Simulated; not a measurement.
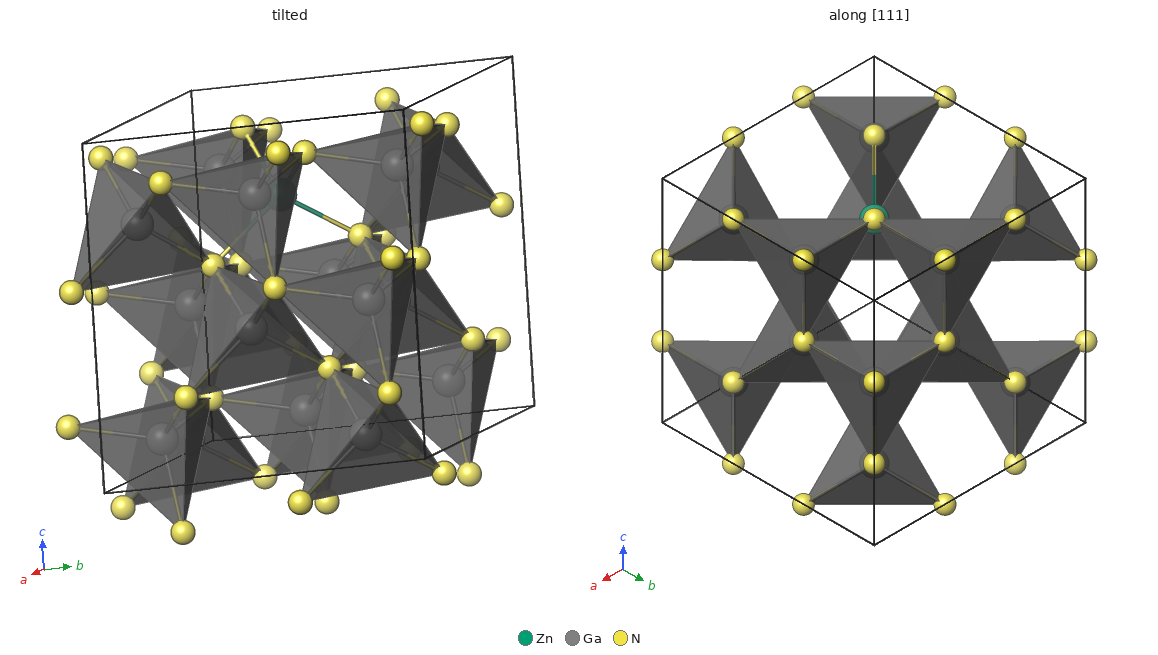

A polyhedral rendering, viewed slightly off an axis and along [111]. The parallelepiped is the simulation cell. A few atoms beyond the faces are included.

Caption:

- Formula: ZnGa$_{17}$N$_{18}$.
- Its lattice is rhombohedral (trigonal R), its space group R3m (No. 160).
- The cell comprises 1 formula unit: 1 Zn, 17 Ga, 18 N.
- The polyhedra are GaN4 tetrahedra; they share corners.
- The Zn atoms are each bonded to four N in a tetrahedral arrangement. Ga is linked to four N in a tetrahedral arrangement.
- The coordination, counted out to bonding distance, is N 4.
- The bonds build a three-dimensional framework.

Origin of the cell: a structure listed in the Materials Project, repeated into a supercell with a point defect put in. The atoms were relaxed in a fixed cell with DFT PBE, scalar-relativistic, plane waves, PAW.

Time and hardware: the PBE relaxation behind this (36 atoms in its input) needed 61 s on 8 threads of Arm Neoverse V2, with a peak memory of 1.9 GiB. The host was shared with other jobs. The program was a development build.
